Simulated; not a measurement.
```
Al Cu
1.0
     3.53479    0.00000    0.00000
     0.00000    3.53479    0.00000
     0.00000    0.00000    3.53479
Al Cu
1 3
Direct
  0.00000 0.00000 0.00000
  0.50000 0.50000 0.00000
  0.50000 0.00000 0.50000
  0.00000 0.50000 0.50000
```

Space group Pm-3m; a structure from a database of computed crystals, not necessarily the ambient phase; computed pressure about 15 GPa in this cell; computed without spin polarisation.

Computed with DFT PBEsol, scalar-relativistic, plane waves, PAW.

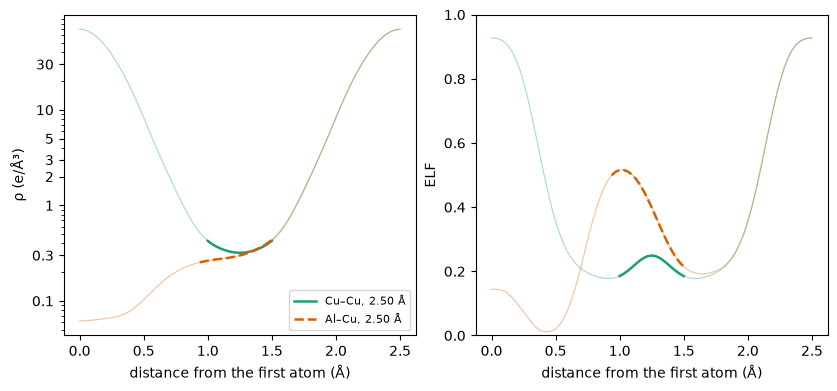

AlCu3. Valence electron density and ELF along straight lines between neighbouring atoms. Thin, pale parts lie inside the atomic spheres.

Core electrons are frozen (PAW), and the valence fields are smoothed inside the atomic spheres.

### Compare the contacts.

Cu–Cu (2.50 Å): the density is about 0.32 e/Å³ at the midpoint; the ELF is about 0.25 at the midpoint: no shared electron pair shows on this line.
Al–Cu (2.50 Å): ρ is about 0.3 e/Å³ halfway; the ELF is about 0.40 at the midpoint.

Run time: the run behind this (4 atoms in its input) took 57 s of wall time on one thread of Intel Xeon at 2.5 GHz (Skylake/Cascade Lake), with a peak memory of 0.42 GiB. The host was shared with other jobs. The program was a development build.
